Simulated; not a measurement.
## Run report: Pd, geometry relaxation (part 2 of 2)

Continued. System: Pd (slab, 4 atoms in the cell). Method: DFT PBE, scalar-relativistic, plane waves, PAW, no spin polarisation; cutoff 420 eV, 10×10×1 k-mesh, Gaussian smearing of 0.1 eV. The structure derives from an entry of the Crystallography Open Database. The input holds or restrains some coordinates.

Geometry of the input (Å; fractional positions):
```
2.7877  0.0000  0.0000
0.0000  2.7877  0.0000
0.0000  0.0000  22.9136
Pd 0.5000  0.5000  0.3710
Pd 0.0000  0.0000  0.4570
Pd 0.5000  0.5000  0.5430
Pd 0.0000  0.0000  0.6290
```

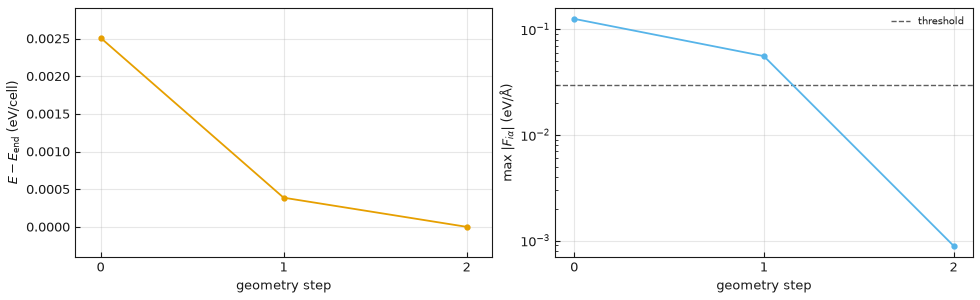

Figure 1. Progress of the restrained relaxation, step by step (the first geometry is step 0 here and step 1 in the log).

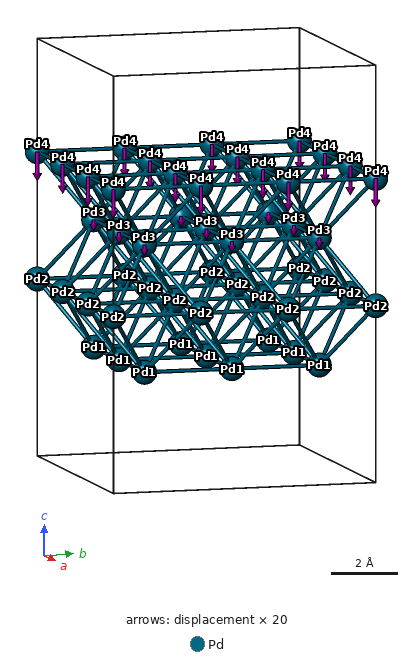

Figure 2. The starting structure with the displacements as pink arrows, magnified 20 times (ball-and-stick view of the 3 × 3 repeat of the cell, with the vacuum cut short, seen slightly off an axis). The atom that moves furthest is Pd4 (0.046 Å). The cell stays as it was. Distances before and after: Pd3–Pd4 2.788 → 2.768 Å, Pd2–Pd3 2.788 → 2.775 Å. After 2 geometry steps the energy has fallen by 2.5 meV per cell of the calculation. Largest force component left free by the constraints: 0.13 eV/Å at the start, 0.00089 eV/Å at the end. (Atoms are counted from 1 in the order of the input.)

```
WARN: The output density's exchange-correlation potential varies sharply where the density is thin. Do not read a vacuum level from v_tot or v_xc, or from such a field of the output density. On a cell that repeats whose density bears no net charge and no dipole along the vacuum's axis use v_es (v_loc + v_h of the components); under efield.dipole_correction with no amplitude use v_es + v_field, which holds any external_charges[].barrier, or the levels of the report's work_function block, which leave it out; under a non-zero efield.amplitude the vacuum is tilted and has no level; on a cell that repeats and bears such a dipole with no correction it is tilted too, and efield.dipole_correction with no amplitude gives each side of its ramp a level where efield: is served; in a cell that repeats whose density bears a net charge (total_charge, or a fill off its count) it is curved and has none; of a slab under crystal.periodic whose density bears no net charge use v_es, which has a level on each side, short of where the two are joined; of another it falls or rises all the way out and has none; of a slab beside external_charges read slab_vacuum_level instead, which it has where they leave it neutral. The grid or the basis barely resolves most such structure, and the values can differ between equally converged runs; as a rule a tighter scf.convergence.dr2_threshold does not remove it. Where the density itself ripples (under the LDA too) a higher basis.ecutwfc lessens it. The files hold the spikes' plane waves up to the density's cutoff. Files: v_tot_of_output_density and the like, and their columns of v_z.tsv (output.write_potential); v_xc_of_output_density and the like, and their columns of v_comp_z.tsv (output.write_potential_components). Measured: with its Gaussian average of σ = 0.25 Å subtracted twice, the exchange-correlation potential is over 0.1 eV at 4 of the grid points where the equally averaged density (valence and model cores) is under 1e-3 e/Å³, and 0.124 eV at the most among them, at an averaged density of 4.8e-9 e/Å³. The input density's (outcome.potential() and, of a run that writes arrays, v_tot and v_xc) is over 0.1 eV, so measured, at 6 points of its own thin density, 0.119 eV at the most. See output.write_potential in the manual, Limitations
SCF converged after 9 iterations
Free energy (F): -27889.935946 eV
Harris-Foulkes:  -27889.935946 eV  (|F-HF|=2.47e-9)
Internal energy: -27889.881619 eV  (E = F + TS)
E sigma→0 (E₀):  -27889.908783 eV
Entropy (-TS):   -0.054327 eV (-13.582 meV/atom)
Fermi energy:    3.163739 eV
Dipole field:    D = 0.000157 V/Å  (p = 0.000155 e·Å, saw-weighted, corrected)
Work function:   Φ+ = 5.0829 eV   Φ− = 5.0865 eV
Levels:          The Fermi level and band energies are counted from a zero that moves with the ramp; work functions are not
--- Per-component energies (eV) ---
  E_band       = -1718.432451
  E_kinetic    = 2052.338402
  E_local      = -109401.830361  (includes V_loc(G=0)·N_el)
  E_nonlocal   = 871.050539
  E_hartree    = 53460.843584
  E_xc         = -671.272495
  E_vxc        = -841.642545  (∫ρ·V_xc dr)
  E_paw        = -15002.462285  (= ΣΔE_a)
  E_vpaw       = -1320.046025  (= ΣTr[D̂ρ^β])
  E_aug_tail   = 0.000839  (compensation charges beyond the density's cutoff)
  E_efield     = 0.000000  (sawtooth field / dipole correction)
  E_vefield    = 0.000181  (∫n·V_field dr)
  E_ewald      = 40801.450157
  E_smearing   = -0.054327  (= −TS)
  E_closure    = -0.000000  (closes the sum)
  Σ components = -27889.935946   (vs F -27889.935946, Δ=0.00e0)
--- Forces (eV/Å), atoms counted from 1 ---
  atom   1  Pd     0.00000000     0.00000000     0.12596889
  atom   2  Pd    -0.00000000     0.00000000    -0.12621295
  atom   3  Pd     0.00000000     0.00000000    -0.00068463
  atom   4  Pd    -0.00000000     0.00000000     0.00089446
  max |Σ_I F_I| component: 3.42e-5 eV/Å
--- Band table (eV; the first three rows and the last of 21) ---
  k-point 0: bands = ["-80.8762", "-80.8385", "-80.3704", "-80.3392", "-46.7111", "-46.5368", "-46.5077", "-46.5077", "-46.4345", "-46.4345", "-46.0744", "-46.0744", "-46.0444", "-46.0444", "-45.9738", "-45.9421", "-3.1356", "-1.8305", "-1.4730", "-1.4415", "-1.0001", "-0.7831", "-0.0650", "0.3921", "0.7479", "0.7479", "1.5998", "1.6184", "1.6184", "1.8899", "2.1311", "2.3042", "2.5599", "2.6227", "2.6227", "2.9974", "3.1527", "3.2685", "3.2685", "4.3756", "5.9008", "8.1912", "8.3540", "9.3567"]
  k-point 1: bands = ["-80.8740", "-80.8377", "-80.3689", "-80.3378", "-46.7070", "-46.5579", "-46.5061", "-46.5043", "-46.4534", "-46.4344", "-46.0919", "-46.0732", "-46.0620", "-46.0432", "-45.9721", "-45.9406", "-2.9158", "-1.6724", "-1.3391", "-1.2884", "-0.8836", "-0.6309", "0.0092", "0.4853", "0.6876", "0.7833", "1.2568", "1.5087", "1.6199", "1.9348", "2.1380", "2.2442", "2.3527", "2.4679", "2.8008", "2.8544", "3.0608", "3.0759", "3.3077", "4.8551", "6.4999", "8.4082", "8.5512", "9.5831"]
  k-point 2: bands = ["-80.8681", "-80.8357", "-80.3652", "-80.3340", "-46.6980", "-46.6055", "-46.5106", "-46.4999", "-46.4948", "-46.4346", "-46.1372", "-46.1076", "-46.0702", "-46.0400", "-45.9681", "-45.9368", "-2.3374", "-1.4246", "-1.0593", "-0.8209", "-0.8062", "-0.0182", "0.3833", "0.6377", "0.7277", "0.8574", "0.8766", "1.2538", "1.4244", "1.8062", "1.8774", "2.0485", "2.1268", "2.2694", "2.6304", "2.7037", "3.1057", "3.2733", "3.5943", "5.8044", "7.6610", "9.0594", "9.1342", "10.2655"]
  k-point 20: bands = ["-80.8360", "-80.8169", "-80.3401", "-80.3089", "-46.6990", "-46.6990", "-46.5908", "-46.5908", "-46.5892", "-46.5636", "-46.2407", "-46.2407", "-46.2114", "-46.2114", "-45.9512", "-45.9181", "-1.5864", "-1.5663", "-1.3125", "-1.3125", "-0.6975", "-0.6595", "-0.2008", "-0.2008", "1.2952", "1.2952", "2.3544", "2.3642", "2.8014", "2.8014", "2.9515", "2.9528", "3.4112", "3.4265", "3.7266", "3.7563", "7.5331", "7.5331", "9.8649", "9.8649", "12.5072", "12.5072", "13.3394", "13.3519"]
--- Relaxed structure (3 steps of the walk, 3 accepted, 0 SCFs on fresh bases) ---
  F+E_penalty+E_count = -27889.93594600 eV   max|allowed force component| = 8.945e-4 eV/Å
  atoms:
    - { symbol: Pd, position: [0.49999999999999994, 0.49999999999999994, 0.37095932099999995] }
    - { symbol: Pd, position: [0.0, 0.0, 0.45698644029999996] }
    - { symbol: Pd, position: [0.49999999999999994, 0.49999999999999994, 0.5422371182891055] }
    - { symbol: Pd, position: [-1.7271795136061936e-35, 0.0, 0.6270188971387866] }
```

Trajectory as extended XYZ (Å, eV, eV/Å), 3 frames, from step=1 to step=3
```
4
Lattice="2.7877 0.0000 0.0000 0.0000 2.7877 0.0000 0.0000 0.0000 22.9136" Properties=species:S:1:pos:R:3:forces:R:3 step=1 energy=-27889.93344
Pd    1.3938    1.3938    8.5000    0.0000   0.0000   0.1261
Pd    0.0000    0.0000   10.4712    0.0000   0.0000  -0.0493
Pd    1.3938    1.3938   12.4424    0.0000   0.0000   0.0493
Pd    0.0000    0.0000   14.4136    0.0000   0.0000  -0.1261
4
Lattice="2.7877 0.0000 0.0000 0.0000 2.7877 0.0000 0.0000 0.0000 22.9136" Properties=species:S:1:pos:R:3:forces:R:3 step=2 energy=-27889.93556
Pd    1.3938    1.3938    8.5000    0.0000   0.0000   0.1256
Pd    0.0000    0.0000   10.4712    0.0000   0.0000  -0.1487
Pd    1.3938    1.3938   12.4195    0.0000   0.0000  -0.0329
Pd    0.0000    0.0000   14.3506    0.0000   0.0000   0.0559
4
Lattice="2.7877 0.0000 0.0000 0.0000 2.7877 0.0000 0.0000 0.0000 22.9136" Properties=species:S:1:pos:R:3:forces:R:3 step=3 energy=-27889.93595
Pd    1.3938    1.3938    8.5000    0.0000   0.0000   0.1260
Pd    0.0000    0.0000   10.4712    0.0000   0.0000  -0.1262
Pd    1.3938    1.3938   12.4246    0.0000   0.0000  -0.0007
Pd    0.0000    0.0000   14.3672    0.0000   0.0000   0.0009
```

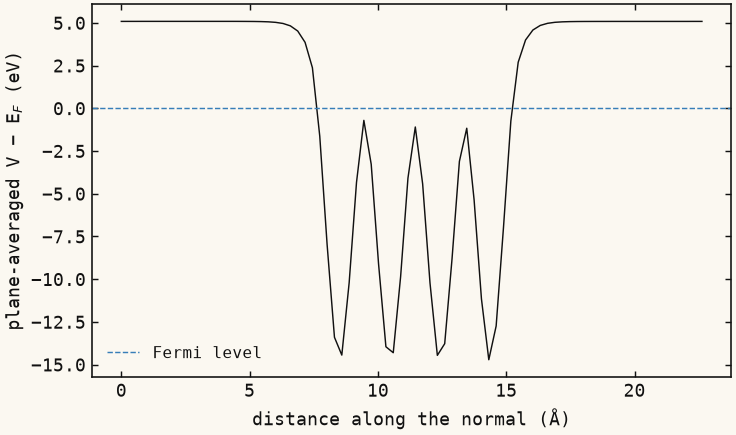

Figure 3. Plane average of the electrostatic potential energy of an electron across the cell, from the Fermi level. The vacuum level lies 5.08 eV above the Fermi level.

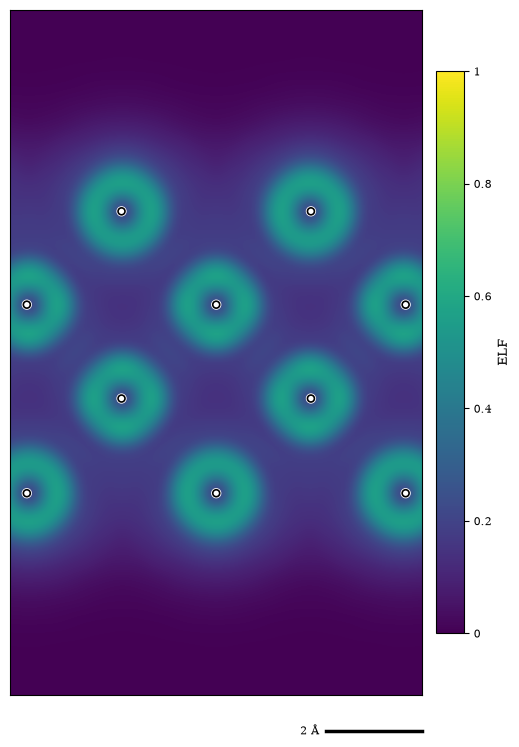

Figure 4. Electron localisation function on the (110) plane of the calculation cell, a cut from vacuum to vacuum. Circles mark the nuclei in the plane (Pd). Pd–Pd (2.77 Å): the ELF is about 0.20 at the midpoint; no localised pair between them. The strong features right at Pd lie inside the PAW spheres (semicore, d or f shells) and say nothing about bonding. The fields are those of the smooth PAW valence density.

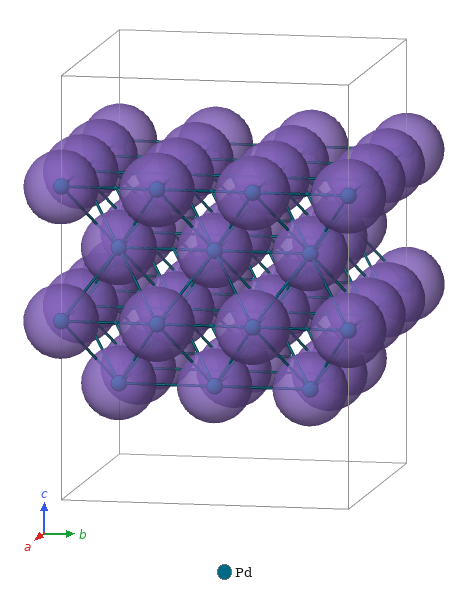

Figure 5. Isosurface of the valence pseudo-density at 0.5 e/Å³ (purple), seen slightly off an axis. Sticks mark near contacts. At this value the density breaks into separate islands; it holds about 85 % of the electrons treated as valence (semicore included). It is pinched off along the Pd–Pd (2.77 Å) contacts. On the grid the lowest density along these lines, outside the cores, is 0.29 e/Å³ (Pd–Pd, 2.77 Å).

Run time: a run of the PBE relaxation behind this (4 atoms in its input) took 25 s on one thread of AMD EPYC 9R45 (Zen 5). The command was `dft run input.yaml --threads 1 --pin off --max-ram 2560MiB --backend cpu --events-out ev --progress --plain --runs-dir out`. The host was shared, so the time is rough. The program was a development build.
